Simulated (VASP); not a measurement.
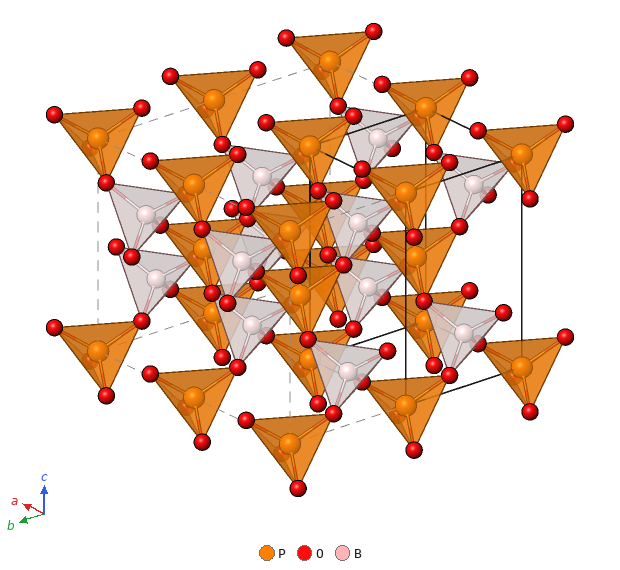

Polyhedra are drawn about B and P (bonds: B–O below 1.7 Å and O–P below 1.7 Å); other atoms are plain spheres.

The compound is BPO4 (space group I-4, No. 82), taken as the end point of a relaxation with VASP, VASP Kohn-Sham DFT of a periodic cell, RPBE with D3, VASP PAW PBE potentials, recommended.

### What figure surrounds each B or P atom, and what does it share with the other drawn polyhedra?

B: BO4 tetrahedron, sharing corners with four neighbours; P: PO4 tetrahedron, sharing corners with four neighbours.

### How do these polyhedra hang together as a whole?

They form a three-dimensional framework of corner-sharing tetrahedra.

### Give the Qⁿ label of each tetrahedral site (n: corners shared with another such tetrahedron).

Qⁿ labels: B Q⁴; P Q⁴.

Timing: the RPBE+D3 cell relaxation behind this (6 atoms in its input) needed 28 min of wall time on one MPI rank of AMD EPYC 7R43 (Zen 3). The command was `mpirun -np 1 vasp_std > vasp.out`. The host was shared with other jobs.
